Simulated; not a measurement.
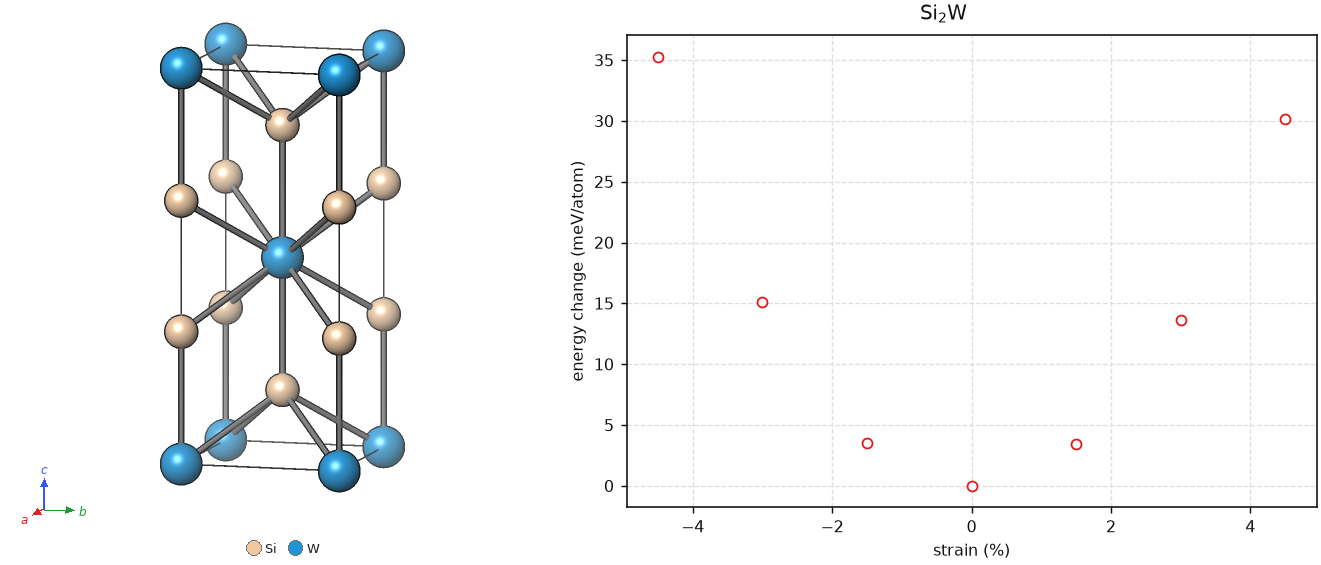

The picture above shows the energy change against strain for Si₂W, space group I4/mmm (No. 139). The cell is drawn beside the plot.

Starting cell:
```yaml
crystal:
  lattice:
    - [3.20250, 0.00000, 0.00000]
    - [0.00000, 3.20250, 0.00000]
    - [0.00000, 0.00000, 7.81573]
  atoms:
    - { symbol: Si, position: [0.00000, 0.00000, 0.33450] }
    - { symbol: Si, position: [0.50000, 0.50000, 0.16550] }
    - { symbol: Si, position: [0.50000, 0.50000, 0.83450] }
    - { symbol: Si, position: [0.00000, 0.00000, 0.66550] }
    - { symbol: W, position: [0.00000, 0.00000, 0.00000] }
    - { symbol: W, position: [0.50000, 0.50000, 0.50000] }
```

Method: energy, stress and cell of a relaxed crystal along a series of strains, atoms and what the cell freedom names relaxed within the symmetry; stress is positive in compression; plane waves with PAW datasets, Γ-centred k mesh; energies extrapolated to zero smearing. Level: PBEsol, no spin polarisation.

| setting | value |
| --- | --- |
| wave cutoff | 420 eV |
| k mesh | 12×12×6 |
| occupations | Gaussian |
| smearing width | 0.1 eV |
| strain kind | uniaxial along a |
| cell freedom | lengths b and c free, angles held |

From this curve and the settings, what does the calculation give for the volume change, c/a and stress xx at the same points?

The volume change rises from −2.62 % at strain −4.5 % to 2.75 % at 4.5 %. The c/a falls from 2.5729 at strain −4.5 % to 2.3225 at 4.5 %. The stress xx falls from 19.15 GPa at strain −4.5 % to −15.82 GPa at 4.5 %, and changes sign near 0.0 %.

```csv
strain (%),volume change (%),c/a,stress xx (GPa)
-4.5,-2.62,2.5729,19.15
-3.0,-1.77,2.5270,12.43
-1.5,-0.87,2.4831,5.92
0.0,0.00,2.4405,0.00
1.5,0.90,2.4001,-5.58
3.0,1.82,2.3606,-10.89
4.5,2.75,2.3225,-15.82
```

Wall time of the runs with 6 atoms in the input: PBEsol single point, 5.8 s; PBEsol cell relaxation (6 runs), 41 to 52 s each. They ran on one thread of Intel Xeon 6975P-C (Granite Rapids). Launch command: `dft run input.yaml --threads 1 --pin off --max-ram 2560MiB --backend cpu --events-out ev --progress --plain --runs-dir out`. This isn't a like-for-like benchmark. The hosts were shared, and the program was a development build.
